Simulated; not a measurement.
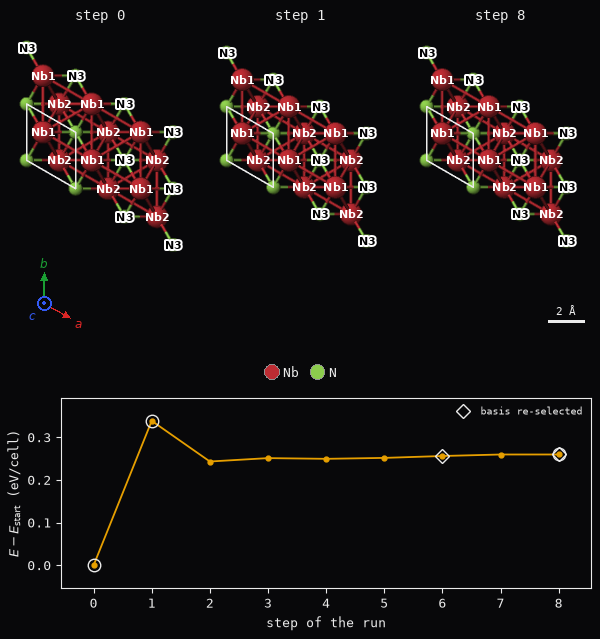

Frames of a relaxation of a crystal of Nb2N (set up in P-3m1), marked on the history of the run. A ball-and-stick model of the cell of the calculation, repeated 3 × 2 × 1 with one cell outlined, seen along the c axis.

The run lets cell and atoms move.

All numbers below come from Kohn-Sham DFT of a periodic cell, PBEsol, built-in PAW.

Input
```yaml
crystal:
  lattice:
    - [3.1574200603, 0.0, 0.0]
    - [-1.5787100301, 2.7344059826, 0.0]
    - [0.0, 0.0, 4.856693]
  atoms:
    - { symbol: Nb, position: [0.3333333333, 0.6666666667, 0.74758] }
    - { symbol: Nb, position: [0.6666666667, 0.3333333333, 0.25242] }
    - { symbol: "N", position: [0.0, 0.0, 0.5] }
hamiltonian:
  xc: pbesol
  pseudopotentials: { kind: paw }
kpoints:
  mp_grid: { grid: [10, 10, 6] }
scf:
  occupations: { method: fermi_dirac, width: 0.05 }
output:
  forces: true
  stress: true
  eigenvalues: true
relax:
  f_tol: 0.01
  max_steps: 40
  cell: { stress_tol: 0.05, p_target: 30.0 }
```

Run as
```bash
dft run input.yaml --threads 2 --pin off --max-ram 5632MiB --backend cpu --events-out ev --progress --plain --runs-dir out
```

**What happens along the run?**

The energy rises by 0.260 eV per cell of the calculation in 6 accepted moves (8 points after the start). With the target pressure of 30 GPa, the enthalpy E + pV changes by −0.734 eV per cell of the calculation. Largest force component: 0.5 eV/Å at the start, 0.00052 eV/Å at the end. The pressure goes from −10.28 to 29.99 GPa. At 2 points the geometry stayed and the basis and grid were re-selected for the new cell (energy shift of 4.4 meV per cell of the calculation at most each time). The largest moves relative to the cell, 0.019 Å, are those of Nb1 and Nb2. Nb2 goes along −c. N stays in place. Cell: a = b 3.157 → 3.013 Å (−4.6 %), c 4.857 → 4.658 Å (−4.1 %). Volume −12.7 %. Some distances before and after: Nb1–Nb2 3.055 → 2.894 Å, Nb1–Nb1 3.157 → 3.013 Å, Nb1–Nb2 (another image) 3.018 → 2.920 Å, Nb1–N3 2.184 → 2.098 Å. The space group stays P-3m1 (No. 164). Energy changes below include the shifts from bases selected anew. From step 0 to 1: Nb atoms move most (0.04 Å), volume −13.4 %, energy +0.339 eV per cell of the calculation. From step 1 to 8: Nb atoms move most (0.02 Å), volume +0.9 %, energy −78.8 meV per cell of the calculation.

The PBEsol cell relaxation behind this (3 atoms in its input) took 13 s on 2 threads of Arm Neoverse V2, with a peak memory of 0.36 GiB. The host was shared, and the program was a development build.
